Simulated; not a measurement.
**AlHO2: density, localisation and related maps**

Input file:

```
crystal:
  lattice:
    - [9.5184818104, 0.0, 0.0]
    - [0.0, 2.873324113, 0.0]
    - [0.0, 0.0, 4.4405146733]
  atoms:
    - { symbol: Al, position: [0.855966103, 0.25, 0.0500091651] }
    - { symbol: Al, position: [0.144033897, 0.75, 0.9499908349] }
    - { symbol: Al, position: [0.644033897, 0.75, 0.5500091651] }
    - { symbol: Al, position: [0.355966103, 0.25, 0.4499908349] }
    - { symbol: H, position: [0.0913541386, 0.25, 0.4075758868] }
    - { symbol: H, position: [0.9086458614, 0.75, 0.5924241132] }
    - { symbol: H, position: [0.4086458614, 0.75, 0.9075758868] }
    - { symbol: H, position: [0.5913541386, 0.25, 0.0924241132] }
    - { symbol: O, position: [0.1971942957, 0.25, 0.7039783235] }
    - { symbol: O, position: [0.8028057043, 0.75, 0.2960216765] }
    - { symbol: O, position: [0.3028057043, 0.75, 0.2039783235] }
    - { symbol: O, position: [0.6971942957, 0.25, 0.7960216765] }
    - { symbol: O, position: [0.0553444767, 0.25, 0.1938305223] }
    - { symbol: O, position: [0.9446555233, 0.75, 0.8061694777] }
    - { symbol: O, position: [0.4446555233, 0.75, 0.6938305223] }
    - { symbol: O, position: [0.5553444767, 0.25, 0.3061694777] }
basis:
  ecutwfc: 420
kpoints:
  mp_grid: { grid: [4, 8, 6] }
hamiltonian:
  xc: pbe
scf:
  occupations: { method: gaussian, width: 0.02 }
output:
  forces: true
  stress: true
  eigenvalues: true
  write_density: true
  write_potential: true
  elf: true
  volumetric_format: npy
relax:
  adjacent_minimum: "off"
  f_tol: 0.01
  max_steps: 80
  cell: { stress_tol: 0.05 }
```

Launched as:

```sh
dft run input.yaml --threads 1 --pin off --max-ram 2560MiB --backend cpu --events-out ev --progress --plain --runs-dir out
```

Below, planes, directions and counts refer to the conventional cell (a = 9.52 Å, b = 2.87 Å, c = 4.44 Å, α = 90.00°, β = 90.00°, γ = 90.00°).

Space group Pnma; started from the database_62 prototype, which need not be the ambient phase.

These are results of DFT PBE, scalar-relativistic, plane waves, PAW, not measurements.

The density is the valence pseudo-density of a PAW calculation; it isn't the true density close to the nuclei.

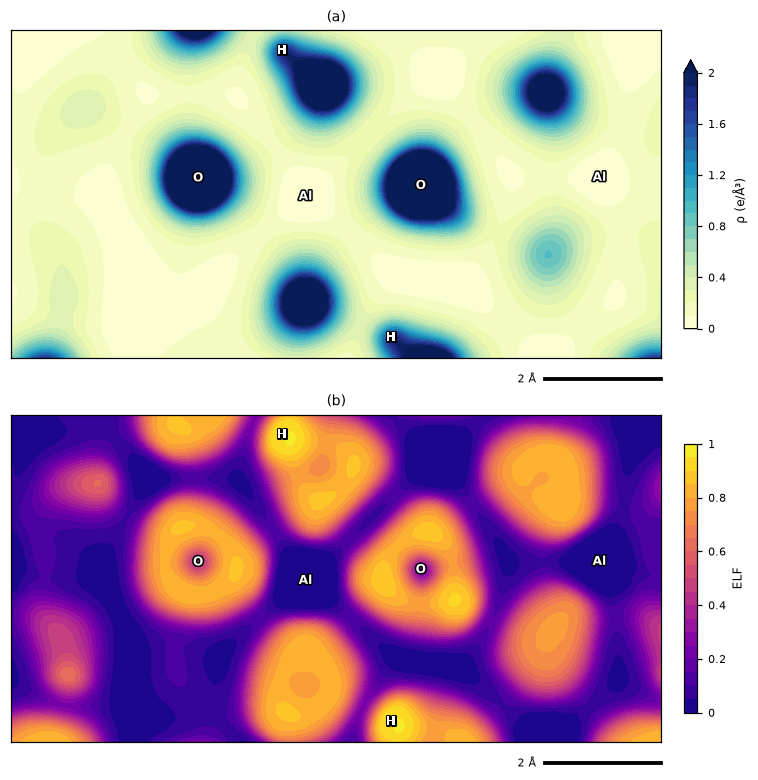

Figure 1. (a) valence charge density (pseudo); (b) ELF on the (111) plane of the conventional cell.

What do the fields say about this system?

Answer.
- The plane passes through Al, H and O nuclei.
- Atoms just off the plane (Al, 0.3 Å away, H, 0.3 Å away and O, 0.4 Å away) can leave unmarked features too.
- Al–O (1.89 Å): ρ at the midpoint is about 0.62 e/Å³; the ELF peaks at about 0.85 in the valence shell of O, 0.7 Å from its nucleus, and is about 0.80 at the midpoint.
- Al–O (2.00 Å): the density is about 0.47 e/Å³ at the midpoint; the ELF peaks at about 0.90 in the valence shell of O, 0.7 Å from its nucleus, and is about 0.80 at the midpoint.
- Between the atoms the lowest density in this plane is 0.04 e/Å³.

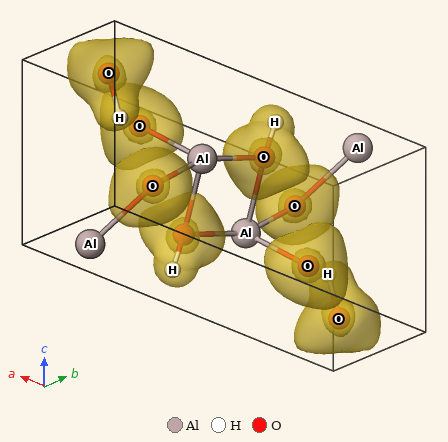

Figure 2. Isosurface of the ELF at 0.7 (yellow), seen at an oblique angle. Core shells and regions of very low density are left out. Sticks mark near contacts.

Where are the electrons localised?

Answer. At this value the surface marks out four regions on O in which the atom's valence shell and bonds are merged and four joined regions spread over several atoms (H, O), in which their bonds and any lone pairs are merged, counted in one cell of 16 atoms. Any copies at cell faces, edges or corners count once.


O–H (1.01 Å): the ELF climbs to about 0.95 towards the hydrogen, as it does in any bond to H (a covalent bond by its length). Al–O (1.87 Å): the ELF peaks at about 0.85 in the valence shell of O, 0.7 Å from its nucleus, and is about 0.80 at the midpoint.

Does the calculation give a band gap?

Answer. It is gapped, with a Kohn–Sham gap of 5.5 eV at the computed k-points (the band edges may lie off the mesh, which would make the gap smaller).

Time and hardware: the PBE cell relaxation behind this (16 atoms in its input) took 79 s (wall time) on one thread of Arm Neoverse V1, with a peak memory of 0.52 GiB. The host was shared with other jobs. The program was a development build.
